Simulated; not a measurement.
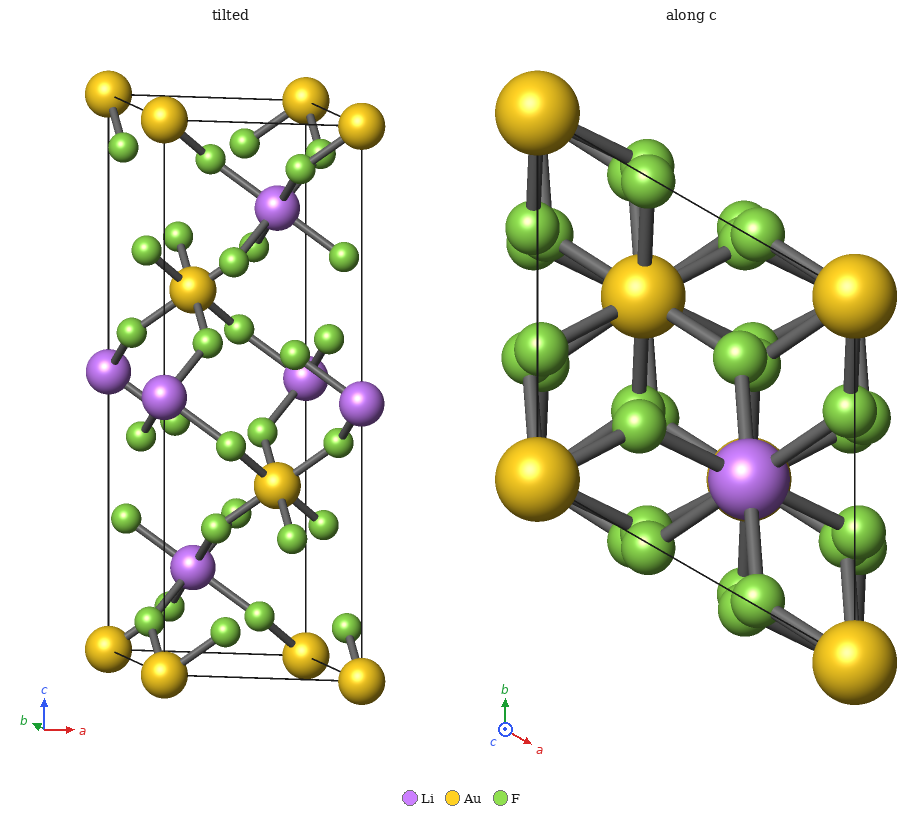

This ball-and-stick model is shown slightly off an axis and along the c axis. The parallelepiped is the conventional unit cell.

LiAuF$_{6}$, space group R-3 (No. 148), a = 4.958 Å, b = 4.958 Å, c = 13.645 Å, α = 90.00°, β = 90.00°, γ = 120.00°. Origin of the cell: a structure listed in the Materials Project. Earlier steps of the study, as a rule a relaxation of our own, may have changed the cell and positions, so they can lie some per cent off the listed ones. The program was used for an electronic-structure calculation on it.

This one geometry was computed with an electronic-structure code (DFT, plane waves, PAW) at five levels of theory: r2SCAN, PBE0, PBE with spin-orbit coupling, HSE06 and PBE. It was relaxed beforehand with r2SCAN.

**Which level gives the highest pressure at this volume, and what does that say about its equilibrium volume?**

Highest: PBE with spin-orbit coupling (5.3 GPa) and PBE (5.2 GPa), which points to the largest equilibrium volume. Lowest, with the smallest volume: PBE0 (-1.2 GPa) and HSE06 (-1.2 GPa). Levels within 0.5 GPa of each other can't be told apart.

**How does the band gap change with the level of theory?**

PBE: a gap of 2.20 eV, indirect; PBE with spin-orbit coupling: a gap of 2.21 eV, indirect; r2SCAN: a gap of 2.64 eV, indirect; HSE06: a gap of 4.28 eV, indirect; PBE0: a gap of 5.07 eV, indirect.

**Collect the results in a table.**

| level | cutoff (eV) | k-mesh of the run's cell | gap (eV) | pressure (GPa) |
| --- | --- | --- | --- | --- |
| r2SCAN | 500 | 6×6×6 | 2.64 | 0.0 |
| PBE0 | 420 | 4×4×4 | 5.07 | -1.2 |
| PBE with spin-orbit coupling | 420 | 6×6×6 | 2.21 | 5.3 |
| HSE06 | 420 | 4×4×4 | 4.28 | -1.2 |
| PBE | 420 | 6×6×6 | 2.20 | 5.2 |

Gaps are taken on the k-mesh, the band path or extra points of each run.

Time and hardware: 5 timed runs behind this (inputs of 8 atoms) needed 2.7 to 83 s of wall time each (median 13 s), on 4 threads of Intel Xeon Platinum 8488C (Sapphire Rapids). For example: PBE band structure, 2.7 s; r2SCAN single point, 4.1 s; HSE06 single point, 60 s; PBE0 single point, 83 s. Launch command: `dft run input.yaml --threads 4 --pin off --max-ram 5529MiB --backend cpu --events-out ev --progress --plain --runs-dir out`. Each time covers all that its run computed. The hosts were shared with other jobs. The program was a development build.
